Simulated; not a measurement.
**Single-point calculation of Ba8Ti8O23 (charge +1) (part 2 of 2)**

The same run, continued: Ba8Ti8O23 (defect cell, 39 atoms in the cell, total charge +1); DFT PBE, scalar-relativistic, plane waves, PAW, spin-polarised; cutoff 420 eV, 3×3×3 k-mesh, Gaussian smearing of 0.05 eV, collinear spins. The structure derives from an entry of the Crystallography Open Database.

Output, continued
```
  k-point 0 ↑: bands = ["-46.2871", "-46.2845", "-46.2830", "-46.2826", "-46.2621", "-46.2600", "-46.2148", "-46.2133", "-22.7060", "-22.6440", "-22.5762", "-22.5747", "-22.5725", "-22.5712", "-22.5496", "-22.5485", "-22.5259", "-22.5240", "-22.5214", "-22.5206", "-22.5063", "-22.5033", "-22.5005", "-22.4988", "-22.4983", "-22.4974", "-22.4847", "-22.4575", "-22.4567", "-22.4548", "-22.4540", "-22.4332", "-14.4530", "-14.3475", "-14.3296", "-14.3139", "-14.2675", "-14.2461", "-14.2347", "-14.1786",
      "-7.1118", "-6.8905", "-6.8469", "-6.6855", "-6.5550", "-6.3259", "-6.3074", "-6.1544", "-6.0242", "-5.9591", "-5.9562", "-5.9517", "-5.9514", "-5.9505", "-5.9402", "-5.9207", "-5.8513", "-5.8414", "-5.7510", "-5.7433", "-5.6835", "-5.6830", "-5.6587", "-0.3642", "-0.3606", "-0.3348", "0.1108", "0.3002", "0.3058", "0.3239", "0.3278", "0.3355", "0.3626", "0.3659", "0.3792", "0.4851", "0.5211", "0.5338", "0.5479", "0.5505",
      "0.5610", "0.6527", "0.6988", "0.7595", "0.7625", "0.7795", "0.7939", "5.8037", "5.9263", "5.9543", "6.0354", "6.1632", "6.1834", "6.1927", "6.2284", "6.2542", "6.2772", "6.3531", "6.4084", "6.4256", "6.4622", "6.4664", "7.2827", "7.2877", "7.3928", "7.4158", "7.4558", "7.4984", "7.5570", "7.5640", "7.6186", "7.6198", "7.6446", "7.6639", "7.8415", "7.8572", "7.9149", "7.9391", "7.9501", "7.9687",
      "8.1184", "8.1925", "8.1954", "8.2012", "8.2492", "8.2686", "8.3339", "8.3452", "8.3982", "8.4882", "8.5025", "8.5118", "8.6328", "8.6412", "8.8704", "8.9621", "9.1503", "9.1795", "9.2311", "9.2955", "9.3075", "9.3375", "9.4071", "9.4127", "9.4474", "9.4567", "9.4804", "9.6703", "9.6910", "9.9419", "9.9707", "10.0001", "10.1201", "10.1642", "10.1738", "10.1755", "11.9002", "12.1178", "12.1208", "12.1770",
      "12.2343", "12.3107", "12.3149", "13.5086", "13.5624", "13.6667", "13.7303", "13.7555", "13.7763", "13.8031", "13.8038", "13.8075", "13.8129", "13.8701", "13.8895", "14.1610", "14.1743", "14.2416", "14.2712", "14.2791", "14.2919", "14.3354", "14.4018", "14.4254", "14.4662", "14.5843", "14.8991", "15.1319", "15.3058", "15.3328", "15.4957", "15.7012", "16.3193", "16.5314", "16.6115", "16.8527", "16.8767"]
  k-point 1 ↑: bands = ["-46.2871", "-46.2845", "-46.2830", "-46.2827", "-46.2621", "-46.2601", "-46.2147", "-46.2134", "-22.7040", "-22.6460", "-22.5757", "-22.5741", "-22.5730", "-22.5718", "-22.5375", "-22.5363", "-22.5255", "-22.5235", "-22.5218", "-22.5212", "-22.5112", "-22.5107", "-22.5060", "-22.5035", "-22.5002", "-22.4977", "-22.4720", "-22.4571", "-22.4563", "-22.4552", "-22.4545", "-22.4461", "-14.4263", "-14.3605", "-14.3137", "-14.3133", "-14.2731", "-14.2629", "-14.2317", "-14.1923",
      "-7.0991", "-6.7952", "-6.7280", "-6.6523", "-6.5724", "-6.4573", "-6.3935", "-6.0771", "-6.0103", "-5.9801", "-5.9293", "-5.9218", "-5.9215", "-5.9147", "-5.9139", "-5.9055", "-5.8989", "-5.8411", "-5.7776", "-5.7703", "-5.7687", "-5.7318", "-5.7310", "-0.2102", "-0.2085", "-0.1001", "0.1322", "0.1336", "0.2220", "0.3666", "0.3752", "0.3899", "0.3976", "0.4329", "0.4401", "0.4706", "0.4818", "0.4860", "0.4922", "0.4998",
      "0.5372", "0.5408", "0.6049", "0.6436", "0.6598", "0.6969", "0.7089", "5.8961", "5.9348", "6.0678", "6.0823", "6.1871", "6.1940", "6.2393", "6.3993", "6.4234", "6.4491", "6.4698", "6.6732", "6.7061", "6.7418", "6.7851", "7.1307", "7.1359", "7.3818", "7.4132", "7.4452", "7.4648", "7.4862", "7.5842", "7.5867", "7.6524", "7.6944", "7.7149", "7.7378", "7.7460", "7.7597", "7.8236", "7.8635", "7.8696",
      "7.8743", "7.8814", "8.0758", "8.1994", "8.2058", "8.3175", "8.3309", "8.4330", "8.5351", "8.6017", "8.6122", "8.6246", "8.6361", "8.7548", "8.9187", "8.9346", "9.0772", "9.0921", "9.0967", "9.1031", "9.1693", "9.2523", "9.2944", "9.3902", "9.4067", "9.4133", "9.4683", "9.4847", "9.6267", "9.6478", "9.8129", "9.8410", "9.9585", "9.9587", "10.1303", "10.1546", "12.0947", "12.2066", "12.2695", "12.4910",
      "12.6148", "12.6412", "12.6988", "13.2859", "13.3143", "13.4355", "13.4369", "13.7394", "13.7596", "13.7704", "13.7919", "13.8656", "13.8904", "13.9112", "13.9185", "14.0567", "14.0839", "14.0917", "14.2352", "14.2374", "14.2960", "14.2979", "14.3185", "14.4093", "14.7448", "14.7970", "15.0261", "15.0798", "15.3266", "15.7937", "15.8743", "16.0499", "16.2369", "16.6448", "16.8040", "16.8912", "16.9797"]
  k-point 2 ↑: bands = ["-46.2871", "-46.2845", "-46.2830", "-46.2826", "-46.2621", "-46.2600", "-46.2148", "-46.2133", "-22.7060", "-22.6440", "-22.5748", "-22.5714", "-22.5688", "-22.5652", "-22.5496", "-22.5485", "-22.5259", "-22.5213", "-22.5162", "-22.5129", "-22.5116", "-22.5085", "-22.5022", "-22.4992", "-22.4989", "-22.4982", "-22.4848", "-22.4653", "-22.4625", "-22.4574", "-22.4546", "-22.4332", "-14.4252", "-14.3641", "-14.3215", "-14.2996", "-14.2817", "-14.2580", "-14.2285", "-14.1951",
      "-7.0773", "-6.7700", "-6.7447", "-6.6760", "-6.5679", "-6.4812", "-6.2734", "-6.1911", "-6.0065", "-5.9794", "-5.9383", "-5.9290", "-5.9260", "-5.9223", "-5.9078", "-5.8976", "-5.8595", "-5.8443", "-5.8084", "-5.7838", "-5.7791", "-5.7278", "-5.7083", "-0.2512", "-0.1771", "-0.1342", "0.0477", "0.1599", "0.3028", "0.3264", "0.3793", "0.3996", "0.4040", "0.4107", "0.4324", "0.4437", "0.4625", "0.4690", "0.5005", "0.5172",
      "0.5748", "0.5961", "0.6011", "0.6709", "0.6763", "0.6844", "0.7061", "5.9309", "5.9928", "6.0678", "6.1070", "6.1914", "6.2278", "6.3642", "6.4381", "6.4641", "6.4874", "6.6264", "6.6403", "6.6487", "6.7333", "6.7938", "7.1016", "7.2483", "7.2933", "7.3484", "7.4017", "7.4281", "7.4634", "7.5093", "7.5142", "7.5479", "7.5896", "7.6614", "7.6818", "7.7245", "7.7445", "7.7637", "7.8269", "7.8547",
      "7.8897", "7.8969", "8.0585", "8.0961", "8.1691", "8.3796", "8.4132", "8.4477", "8.5774", "8.6619", "8.6833", "8.7241", "8.7401", "8.8334", "8.9028", "8.9307", "9.0113", "9.0140", "9.0970", "9.1817", "9.2170", "9.2501", "9.2970", "9.3628", "9.3814", "9.4168", "9.4477", "9.4897", "9.5498", "9.6913", "9.8121", "9.8569", "9.8988", "9.9503", "9.9566", "10.1735", "11.9979", "12.1385", "12.2405", "12.5673",
      "12.6258", "12.6539", "12.7148", "13.3290", "13.4214", "13.4404", "13.4694", "13.5205", "13.5788", "13.7050", "13.8016", "13.8080", "13.8617", "13.9038", "13.9779", "14.0111", "14.0703", "14.2019", "14.2286", "14.2768", "14.2845", "14.3672", "14.4574", "14.7004", "14.8133", "14.9571", "14.9751", "15.4757", "15.5352", "15.7406", "15.8849", "15.8948", "16.3418", "16.5337", "16.7008", "16.7804", "16.9559"]
  k-point 13 ↓: bands = ["-46.2599", "-46.2575", "-46.2558", "-46.2557", "-46.1938", "-46.1928", "-46.1099", "-46.1011", "-22.5395", "-22.5379", "-22.5365", "-22.5356", "-22.5042", "-22.5034", "-22.4974", "-22.4951", "-22.4940", "-22.4934", "-22.4790", "-22.4773", "-22.4772", "-22.4474", "-22.4464", "-22.4457", "-22.4449", "-22.4440", "-22.4235", "-22.4213", "-22.4205", "-22.4174", "-22.3665", "-22.3558", "-14.3779", "-14.3307", "-14.3195", "-14.3036", "-14.2809", "-14.2607", "-14.2563", "-14.2226",
      "-7.0458", "-6.5935", "-6.5691", "-6.5627", "-6.4916", "-6.3937", "-6.3857", "-6.2717", "-6.1601", "-6.0081", "-5.9766", "-5.9535", "-5.9172", "-5.9138", "-5.9112", "-5.8868", "-5.8837", "-5.8696", "-5.8375", "-5.8252", "-5.8204", "-5.8021", "-5.7858", "-0.0599", "-0.0501", "0.1233", "0.1887", "0.1967", "0.2076", "0.2161", "0.2503", "0.2906", "0.3076", "0.3169", "0.3322", "0.3383", "0.3517", "0.3871", "0.3964", "0.4374",
      "0.6084", "0.6697", "0.6920", "0.7238", "0.7382", "0.7604", "0.7765", "6.1211", "6.3094", "6.3459", "6.3657", "6.4342", "6.5194", "6.5352", "6.6282", "6.6922", "6.7768", "6.8258", "6.8480", "6.8716", "6.9203", "7.0088", "7.0466", "7.1159", "7.1800", "7.2277", "7.2558", "7.3968", "7.4774", "7.5063", "7.5307", "7.5542", "7.5769", "7.6114", "7.6254", "7.6394", "7.6806", "7.7070", "7.7367", "7.8554",
      "7.8896", "7.9184", "7.9528", "7.9787", "8.0233", "8.0758", "8.1132", "8.1389", "8.2508", "8.2943", "8.4120", "8.4241", "8.5766", "8.6235", "8.9571", "9.0055", "9.0905", "9.2514", "9.2572", "9.3091", "9.3104", "9.3192", "9.3314", "9.3776", "9.3964", "9.4472", "9.4547", "9.4970", "9.5176", "9.5479", "9.5766", "9.6099", "9.7273", "9.7867", "9.8218", "9.8677", "12.6395", "12.8464", "12.9152", "12.9599",
      "12.9819", "13.0049", "13.1557", "13.2957", "13.3985", "13.5200", "13.5651", "13.5708", "13.5784", "13.6036", "13.6275", "13.6645", "13.6900", "13.7373", "13.8246", "13.8968", "13.9498", "13.9581", "14.0067", "14.0684", "14.0895", "14.7474", "15.3266", "15.3356", "15.3479", "15.3777", "15.5471", "15.7804", "15.8454", "16.1520", "16.4286", "16.4783", "16.5566", "16.6111", "16.9369", "16.9871", "17.0568"]
--- Löwdin populations: 39 sites ---
  site symbol       q [e]    m [muB]
     0     Ba      8.2361     0.0145
     1     Ba      8.2228     0.0023
     2     Ba      8.2365     0.0162
     3     Ba      8.2223     0.0019
     4     Ba      8.2365     0.0162
     5     Ba      8.2223     0.0019
     6     Ba      8.2359     0.0174
     7     Ba      8.2214     0.0017
     8     Ti     10.8726     0.2513
     9     Ti     10.8709     0.2414
    10     Ti     10.7735     0.0321
    11     Ti     10.7738     0.0321
    12     Ti     10.7741     0.0317
    13     Ti     10.7734     0.0318
    14     Ti     10.7842     0.0242
    15     Ti     10.7843     0.0246
    16      O      6.7578     0.0252
    17      O      6.8571     0.0050
    18      O      6.8837    -0.0012
    19      O      6.8567     0.0050
    20      O      6.8833    -0.0012
    21      O      6.8809     0.0010
    22      O      6.8843    -0.0018
    23      O      6.8577    -0.0062
    24      O      6.8575    -0.0055
    25      O      6.8786    -0.0018
    26      O      6.8786    -0.0018
    27      O      6.8604    -0.0017
    28      O      6.8613    -0.0012
    29      O      6.8778    -0.0017
    30      O      6.8777    -0.0017
    31      O      6.8578    -0.0061
    32      O      6.8575    -0.0056
    33      O      6.8603    -0.0014
    34      O      6.8614    -0.0016
    35      O      6.8788    -0.0017
    36      O      6.8786    -0.0018
    37      O      6.8781    -0.0017
    38      O      6.8778    -0.0017
  spilling = 0.009123 (of n_electrons = 313.000000)
--- Bader charges: 39 sites ---
  site symbol  charge [e]  shift [e]    m [muB]
     0     Ba      1.5276     0.0000     0.0202
     1     Ba      1.5417     0.0000     0.0014
     2     Ba      1.5210     0.0000     0.0261
     3     Ba      1.5430     0.0000     0.0009
     4     Ba      1.5211     0.0000     0.0261
     5     Ba      1.5430     0.0000     0.0009
     6     Ba      1.5157     0.0000     0.0303
     7     Ba      1.5437     0.0000     0.0016
     8     Ti      2.0238     0.0041     0.2459
     9     Ti      2.0296     0.0041     0.2351
    10     Ti      2.2154     0.0027     0.0258
    11     Ti      2.2149     0.0027     0.0258
    12     Ti      2.2149     0.0027     0.0255
    13     Ti      2.2154     0.0027     0.0256
    14     Ti      2.2122     0.0025     0.0196
    15     Ti      2.2121     0.0025     0.0199
    16      O     -1.1838     0.0024     0.0125
    17      O     -1.2308     0.0010     0.0068
    18      O     -1.2508     0.0008     0.0016
    19      O     -1.2305     0.0010     0.0068
    20      O     -1.2505     0.0008     0.0016
    21      O     -1.2475     0.0009     0.0041
    22      O     -1.2508     0.0009     0.0000
    23      O     -1.2441     0.0013     0.0066
    24      O     -1.2436     0.0013     0.0071
    25      O     -1.2474     0.0009    -0.0004
    26      O     -1.2475     0.0009    -0.0004
    27      O     -1.2489     0.0011     0.0131
    28      O     -1.2495     0.0011     0.0134
    29      O     -1.2470     0.0009    -0.0003
    30      O     -1.2470     0.0009    -0.0003
    31      O     -1.2441     0.0013     0.0068
    32      O     -1.2438     0.0013     0.0069
    33      O     -1.2487     0.0011     0.0134
    34      O     -1.2497     0.0011     0.0131
    35      O     -1.2476     0.0009    -0.0004
    36      O     -1.2475     0.0009    -0.0004
    37      O     -1.2472     0.0009    -0.0003
    38      O     -1.2469     0.0009    -0.0003
  estimated error of the sums over rays = 6.2e-4 e
```

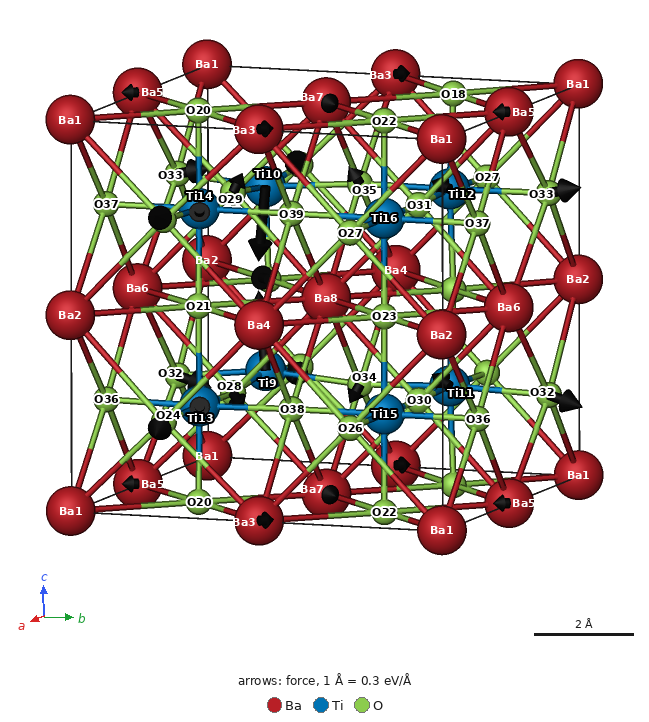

*Forces on the atoms as black arrows (ball-and-stick view of the cell of the calculation, seen slightly off an axis; atoms are numbered from 1 in the order of the input); the smallest are left out.*

The largest act on Ti9, Ti10 (0.49 eV/Å); O24, O25, O32 (0.24 eV/Å); O33 (0.23 eV/Å); O17 (0.22 eV/Å), among others. The geometry is not a stationary point of this energy.

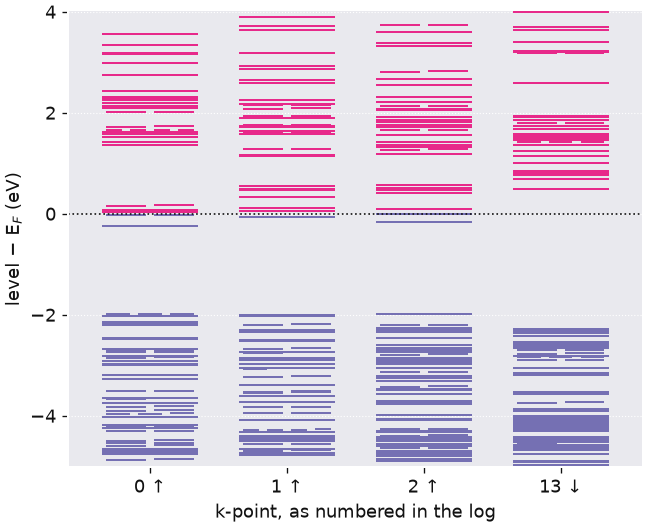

*Kohn–Sham levels near the Fermi level (dotted) at the few k-points that the log prints; levels within 0.02 eV of each other stand side by side.*

The system is metallic on the full mesh.

Summary

- outcome: converged
- electrons treated: 313
- free energy: −80718.8754 eV
- Fermi energy: 12.154 eV
- gap on the k-point mesh: none (metallic)
- net moment of the cell: 0.84 μB
- integrated absolute moment: 0.94 μB
- largest force (length of the vector): 0.490 eV/Å
- wall time: 15 min (CPU time 58 min)
- peak memory: 3.4 GiB

The cell is charged and computed with a neutralising background, so its energy and pressure depend on the cell and aren't those of a real crystal.

Hardware used: 4 threads of Arm Neoverse N1. The host was shared, and the program was a development build.
